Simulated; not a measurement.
# Geometry relaxation, with input and output: Cu (part 2 of 2)

Cu (slab, 8 atoms in the cell); DFT, PBEsol, plane waves, PAW, Ueff = -5 eV on Cu d, no spin polarisation; cutoff 420 eV, 12×12×1 k-mesh, Gaussian smearing of 0.1 eV. The structure derives from a Materials Project entry. Some settings of this run were made unusual or wrong on purpose. The input holds or restrains some coordinates.

Geometry of the input (Å; fractional positions):
```
2.5198  0.0000  0.0000
-1.2599  2.1822  0.0000
0.0000  0.0000  31.4117
Cu 0.3333  0.6667  0.2706
Cu 0.0000  0.0000  0.3361
Cu 0.6667  0.3333  0.4017
Cu 0.0000  0.0000  0.4672
Cu 0.3333  0.6667  0.5328
Cu 0.0000  0.0000  0.5983
Cu 0.6667  0.3333  0.6639
Cu 0.0000  0.0000  0.7294
```

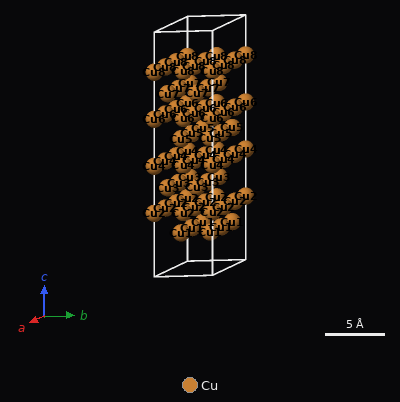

**Figure 1.** The geometry at step 1 of the log (spheres-only view of the 3 × 2 repeat of the cell, with the vacuum cut short, seen slightly off an axis; atoms are numbered from 1 in the order of the input).

## What the program printed, continued
```
SCF iter   1: F=—  HF=-52714.135136 eV  |F-HF|=—  |Δ(HF+E_count)|=         —  Δρ=2.05e-4  dr2=4.92e-5  ethr=3.25e-8  p=0.000 e·Å  D=1.01e-4 V/Å  ΔV_dip=-0.00 eV  dr2_dipole=1.22e-6  V_vac-E_F(+/−)=4.75/4.76 eV  ⟨swp⟩=2.2  Hψ=4970  notcnv=0
efield: sawtooth ramp at fractional position 0.9800 (handed on by an earlier solve), width 0.0400; the density the first Hamiltonian is built on has a dipole p = 0.000 e·Å; the dipole correction subtracts the counter field D = 1.01e-4 V/Å, which shifts the + side's vacuum level by -0.00 eV against the − side's; the planar-averaged density in the ramp window peaks in size at 1.3e-5 e/Å³
preconditioner: auto → LDOS  [metal: Δε(μ)=0.026 eV  Ē_g=8.077 eV  σ=0.100 eV  W_gap=0.15  n_scr=26 (ndim 8)  ℏωp=26.5 eV  f_vac=0.452  D(μ)=7.40/eV (n_scr^D=26)  β→1.0]
SCF iter   2: F=—  HF=-52714.135141 eV  |F-HF|=—  |Δ(HF+E_count)|=   4.68e-6  Δρ=4.85e-4  dr2=6.80e-4  ethr=3.24e-8  p=0.000 e·Å  D=1.20e-4 V/Å  ΔV_dip=-0.00 eV  dr2_dipole=1.40e-4  V_vac-E_F(+/−)=4.75/4.76 eV  ⟨swp⟩=2.1  Hψ=2961  notcnv=0  recentre
SCF iter   3: F=—  HF=-52714.135131 eV  |F-HF|=—  |Δ(HF+E_count)|=   9.82e-6  Δρ=2.80e-4  dr2=2.29e-4  ethr=3.24e-8  p=0.000 e·Å  D=1.15e-4 V/Å  ΔV_dip=-0.00 eV  dr2_dipole=2.63e-5  V_vac-E_F(+/−)=4.75/4.76 eV  ⟨swp⟩=2.1  Hψ=2938  notcnv=0
SCF iter   4: F=—  HF=-52714.135121 eV  |F-HF|=—  |Δ(HF+E_count)|=   9.79e-6  Δρ=7.07e-5  dr2=9.27e-6  ethr=3.24e-8  p=0.000 e·Å  D=1.26e-4 V/Å  ΔV_dip=-0.00 eV  dr2_dipole=2.69e-7  V_vac-E_F(+/−)=4.75/4.76 eV  ⟨swp⟩=2.1  Hψ=2460  notcnv=0
SCF iter   5: F=—  HF=-52714.135121 eV  |F-HF|=—  |Δ(HF+E_count)|=   3.98e-7  Δρ=5.11e-5  dr2=1.24e-5  ethr=6.10e-9  p=0.000 e·Å  D=1.27e-4 V/Å  ΔV_dip=-0.00 eV  dr2_dipole=6.84e-6  V_vac-E_F(+/−)=4.75/4.76 eV  ⟨swp⟩=2.1  Hψ=2239  notcnv=0
SCF iter   6: F=—  HF=-52714.135122 eV  |F-HF|=—  |Δ(HF+E_count)|=   8.73e-7  Δρ=2.65e-5  dr2=1.05e-6  ethr=6.10e-9  p=0.000 e·Å  D=1.26e-4 V/Å  ΔV_dip=-0.00 eV  dr2_dipole=1.97e-7  V_vac-E_F(+/−)=4.75/4.76 eV  ⟨swp⟩=1.1  Hψ=1593  notcnv=0
SCF iter   7: F=—  HF=-52714.135122 eV  |F-HF|=—  |Δ(HF+E_count)|=   1.91e-7  Δρ=1.05e-5  dr2=1.98e-7  ethr=6.89e-10  p=0.000 e·Å  D=1.26e-4 V/Å  ΔV_dip=-0.00 eV  dr2_dipole=1.92e-8  V_vac-E_F(+/−)=4.75/4.76 eV  ⟨swp⟩=2.0  Hψ=2395  notcnv=0
SCF iter   8: F=—  HF=-52714.135123 eV  |F-HF|=—  |Δ(HF+E_count)|=   1.49e-7  Δρ=1.26e-5  dr2=3.08e-7  ethr=6.58e-11  p=0.000 e·Å  D=1.25e-4 V/Å  ΔV_dip=-0.00 eV  dr2_dipole=6.32e-10  V_vac-E_F(+/−)=4.75/4.76 eV  ⟨swp⟩=9.9  Hψ=7675  notcnv=0
SCF iter   9: F=—  HF=-52714.135123 eV  |F-HF|=—  |Δ(HF+E_count)|=   8.52e-8  Δρ=5.84e-6  dr2=1.10e-7  ethr=1.30e-10  p=0.000 e·Å  D=1.23e-4 V/Å  ΔV_dip=-0.00 eV  dr2_dipole=4.50e-8  V_vac-E_F(+/−)=4.75/4.76 eV  ⟨swp⟩=1.5  Hψ=1768  notcnv=0
SCF iter  10: F=-52714.135123 eV  HF=-52714.135123 eV  |F-HF|=6.47e-8  |Δ(HF+E_count)|=   7.47e-8  Δρ=4.23e-6  dr2=6.67e-8  ethr=6.58e-11  p=0.000 e·Å  D=1.22e-4 V/Å  ΔV_dip=-0.00 eV  dr2_dipole=1.30e-8  V_vac-E_F(+/−)=4.75/4.76 eV  ⟨swp⟩=7.0  Hψ=6232  notcnv=0
SCF 2 converged in 10 iterations: F = -52714.135123 eV  dr2 = 6.67e-8
relax step   2: F+E_penalty+E_count = -52714.13512263 eV  Δ(F+E_penalty+E_count) = -5.432e-5 eV  max|allowed force component| = 1.901e-2 eV/Å  Δτ_max = 0.0017 Å  (10 SCF iters, accepted)
```

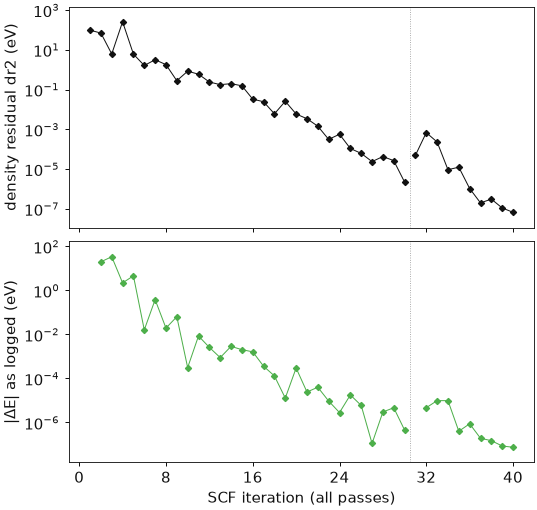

**Figure 2.** Convergence of the self-consistent field: density residual dr2 and size of the energy change against the SCF iteration. The dotted lines part the SCF passes of the relaxation: geometry steps, rejected trials and re-solves on a re-selected basis. The passes take 30 and 10 iterations.

```
SCF converged after 10 iterations
Free energy (F): -52714.135123 eV
Harris-Foulkes:  -52714.135123 eV  (|F-HF|=6.47e-8)
Internal energy: -52714.098109 eV  (E = F + TS)
E sigma→0 (E₀):  -52714.116616 eV
Entropy (-TS):   -0.037014 eV (-4.627 meV/atom)
Fermi energy:    7.308986 eV
Dipole field:    D = 0.000286 V/Å  (p = 0.000273 e·Å, saw-weighted, corrected)
Work function:   Φ+ = 4.7522 eV   Φ− = 4.7612 eV
Levels:          The Fermi level and band energies are counted from a zero that moves with the ramp; work functions are not
--- Per-component energies (eV) ---
  E_band       = -4312.607567
  E_kinetic    = 2388.551751
  E_local      = -487945.252488  (includes V_loc(G=0)·N_el)
  E_nonlocal   = 3066.532294
  E_hartree    = 241205.840728
  E_xc         = -716.499167
  E_vxc        = -928.727481  (∫ρ·V_xc dr)
  E_hubbard    = -6.527961  (on-site DFT+U / exact-exchange correction)
  E_vhub       = 180.171318  (the Hubbard potential's part of the band-sum identity)
  E_paw        = -12951.425118  (= ΣΔE_a)
  E_vpaw       = -3485.679959  (= ΣTr[D̂ρ^β])
  E_aug_tail   = 0.001972  (compensation charges beyond the density's cutoff)
  E_efield     = 0.000000  (sawtooth field / dipole correction)
  E_vefield    = -0.000016  (∫n·V_field dr)
  E_ewald      = 202243.030261
  E_core_change = 1.649618  (= ΣΔE_core)
  E_smearing   = -0.037014  (= −TS)
  E_closure    = -0.000000  (closes the sum)
  Σ components = -52714.135123   (vs F -52714.135123, Δ=0.00e0)
--- Forces (eV/Å), atoms counted from 1 ---
  atom   1  Cu    -0.00000000     0.00000000     0.03535683
  atom   2  Cu    -0.00000000     0.00000000    -0.02525959
  atom   3  Cu    -0.00000000    -0.00000000    -0.01885906
  atom   4  Cu     0.00000000     0.00000000     0.00987383
  atom   5  Cu     0.00000000     0.00000000    -0.01054075
  atom   6  Cu     0.00000000    -0.00000000     0.01724451
  atom   7  Cu     0.00000000     0.00000000    -0.01900533
  atom   8  Cu    -0.00000000     0.00000000     0.01123422
  max |Σ_I F_I| component: 4.47e-5 eV/Å
--- Band table (eV; the first three rows and the last of 19) ---
  k-point 0: bands = ["-106.4570", "-106.4464", "-106.4381", "-106.4296", "-106.4188", "-106.4074", "-106.1694", "-106.1680", "-63.9912", "-63.9666", "-63.9369", "-63.9052", "-63.9034", "-63.9034", "-63.8942", "-63.8942", "-63.8868", "-63.8868", "-63.8820", "-63.8820", "-63.8802", "-63.8732", "-63.8732", "-63.8727", "-63.8650", "-63.8650", "-63.6709", "-63.6709", "-63.6663", "-63.6663", "-63.5720", "-63.5599", "-3.0215", "-2.6210", "-1.9715", "-1.0955", "-0.0419", "1.0942", "2.1124", "2.7050", "4.8860", "4.9079", "5.0455", "5.0624", "5.1816", "5.2561", "5.2597", "5.2597", "5.2713", "5.2713", "5.3090", "5.3090", "5.3112", "5.3491", "5.3491", "5.3994", "5.3994", "5.4145", "5.4145", "5.5563", "5.5563", "5.5621", "5.5621", "6.0617", "6.0617", "6.1491", "6.1491", "6.2409", "6.2409", "6.3369", "6.3881", "6.3881", "6.3931", "6.5115", "6.5115", "6.6211", "6.6211", "6.7535", "6.7535", "6.7633", "6.7633", "11.0676", "11.5476", "12.0842", "12.4243", "13.5995", "13.6740", "15.4485", "15.6346", "17.7119", "17.9947", "20.3710"]
  k-point 1: bands = ["-106.4561", "-106.4457", "-106.4374", "-106.4292", "-106.4188", "-106.4070", "-106.1690", "-106.1676", "-63.9886", "-63.9650", "-63.9371", "-63.9106", "-63.9063", "-63.9052", "-63.8988", "-63.8959", "-63.8927", "-63.8886", "-63.8884", "-63.8835", "-63.8792", "-63.8785", "-63.8745", "-63.8737", "-63.8701", "-63.8665", "-63.6770", "-63.6725", "-63.6724", "-63.6678", "-63.5712", "-63.5591", "-2.7897", "-2.3906", "-1.7434", "-0.8703", "0.1793", "1.3088", "2.3113", "2.8743", "4.8229", "4.8605", "4.9810", "5.0136", "5.1185", "5.1751", "5.2131", "5.2546", "5.2645", "5.3233", "5.3366", "5.3472", "5.3487", "5.3852", "5.3989", "5.4178", "5.4298", "5.4746", "5.4834", "5.5241", "5.5382", "5.6284", "5.6348", "5.9814", "6.0126", "6.0976", "6.1236", "6.1807", "6.2207", "6.2368", "6.2900", "6.3816", "6.4282", "6.5123", "6.5793", "6.6272", "6.7571", "6.7670", "6.7678", "7.0755", "7.1837", "11.1824", "11.7475", "12.2856", "12.6229", "13.7901", "13.8798", "15.6590", "15.8261", "17.9221", "18.1891", "20.5784"]
  k-point 2: bands = ["-106.4534", "-106.4435", "-106.4355", "-106.4278", "-106.4186", "-106.4056", "-106.1676", "-106.1662", "-63.9817", "-63.9616", "-63.9408", "-63.9256", "-63.9179", "-63.9117", "-63.9101", "-63.9063", "-63.9011", "-63.9004", "-63.8928", "-63.8901", "-63.8882", "-63.8877", "-63.8781", "-63.8777", "-63.8739", "-63.8707", "-63.6938", "-63.6892", "-63.6768", "-63.6721", "-63.5692", "-63.5571", "-2.1027", "-1.7087", "-1.0700", "-0.2095", "0.8215", "1.9202", "2.8612", "3.3245", "4.6613", "4.7027", "4.7933", "4.9139", "4.9526", "5.0360", "5.0596", "5.1419", "5.1705", "5.3035", "5.3278", "5.3545", "5.4149", "5.4673", "5.5053", "5.5340", "5.5738", "5.5754", "5.6165", "5.6691", "5.6905", "5.8013", "5.8258", "5.8321", "5.9558", "5.9673", "6.0334", "6.0972", "6.1713", "6.2262", "6.3371", "6.3696", "6.5098", "6.5313", "6.6385", "6.7640", "6.7712", "6.7775", "7.1431", "7.7740", "8.1374", "11.5420", "12.3414", "12.9064", "13.2236", "14.3755", "14.4964", "16.2876", "16.4020", "18.5440", "18.7621", "21.0103"]
  k-point 18: bands = ["-106.4408", "-106.4341", "-106.4260", "-106.4194", "-106.4131", "-106.3972", "-106.1588", "-106.1574", "-63.9753", "-63.9743", "-63.9733", "-63.9638", "-63.9610", "-63.9542", "-63.9528", "-63.9500", "-63.9448", "-63.9429", "-63.9342", "-63.9290", "-63.9136", "-63.9136", "-63.9042", "-63.9014", "-63.8907", "-63.8776", "-63.7354", "-63.7340", "-63.7307", "-63.7295", "-63.5610", "-63.5489", "4.1077", "4.1419", "4.1609", "4.1981", "4.2043", "4.2948", "4.3360", "4.3389", "4.3938", "4.4699", "4.4900", "4.5292", "4.5352", "4.6271", "4.6609", "4.9909", "4.9951", "5.0128", "5.0871", "5.1077", "5.1653", "5.5019", "5.5151", "5.6601", "5.6635", "5.8432", "5.8543", "5.9020", "6.1929", "6.2089", "6.2759", "6.3868", "6.5020", "6.5590", "6.5904", "6.5929", "6.6154", "6.6463", "6.6539", "6.6634", "9.8907", "9.9058", "10.0862", "10.1726", "10.3413", "10.3628", "10.5504", "10.9114", "11.0275", "11.1893", "11.2938", "11.6372", "12.8393", "13.1319", "13.4729", "13.8067", "14.1281", "14.4804", "15.0617", "15.6074"]
Occupation matrices written to [file]
--- Relaxed structure (2 steps of the walk, 2 accepted, 0 SCFs on fresh bases) ---
  F+E_penalty+E_count = -52714.13512263 eV   max|allowed force component| = 1.901e-2 eV/Å
  atoms:
    - { symbol: Cu, position: [0.3333333333333332, 0.6666666666666666, 0.270599844] }
    - { symbol: Cu, position: [0.0, 0.0, 0.3361427457] }
    - { symbol: Cu, position: [0.6666666666666667, 0.33333333333333326, 0.4016856474] }
    - { symbol: Cu, position: [0.0, 0.0, 0.4672285491] }
    - { symbol: Cu, position: [0.3333333333333332, 0.6666666666666666, 0.5327671233216461] }
    - { symbol: Cu, position: [1.0518066014449707e-20, 2.1036132028899008e-20, 0.5983538421297037] }
    - { symbol: Cu, position: [0.6666666666666667, 0.33333333333333326, 0.6638610509655148] }
    - { symbol: Cu, position: [1.4678826602926295e-20, 2.935765320585178e-20, 0.7294552668880999] }
```

## Trajectory as extended XYZ (Å, eV, eV/Å), 2 frames, from step=1 to step=2
```
8
Lattice="2.5198 0.0000 0.0000 -1.2599 2.1822 0.0000 0.0000 0.0000 31.4117" Properties=species:S:1:pos:R:3:forces:R:3 step=1 energy=-52714.13507
Cu    0.0000    1.4548    8.5000    0.0000   0.0000   0.0352
Cu    0.0000    0.0000   10.5588    0.0000   0.0000  -0.0253
Cu    1.2599    0.7274   12.6176    0.0000   0.0000  -0.0188
Cu    0.0000    0.0000   14.6764    0.0000   0.0000   0.0102
Cu    0.0000    1.4548   16.7353    0.0000   0.0000  -0.0170
Cu    0.0000    0.0000   18.7941    0.0000   0.0000   0.0282
Cu    1.2599    0.7274   20.8529    0.0000   0.0000  -0.0307
Cu    0.0000    0.0000   22.9117    0.0000   0.0000   0.0183
8
Lattice="2.5198 0.0000 0.0000 -1.2599 2.1822 0.0000 0.0000 0.0000 31.4117" Properties=species:S:1:pos:R:3:forces:R:3 step=2 energy=-52714.13512
Cu    0.0000    1.4548    8.5000    0.0000   0.0000   0.0354
Cu    0.0000    0.0000   10.5588    0.0000   0.0000  -0.0253
Cu    1.2599    0.7274   12.6176    0.0000   0.0000  -0.0189
Cu    0.0000    0.0000   14.6764    0.0000   0.0000   0.0099
Cu    0.0000    1.4548   16.7351    0.0000   0.0000  -0.0105
Cu    0.0000    0.0000   18.7953    0.0000   0.0000   0.0172
Cu    1.2599    0.7274   20.8530    0.0000   0.0000  -0.0190
Cu    0.0000    0.0000   22.9134    0.0000   0.0000   0.0112
```
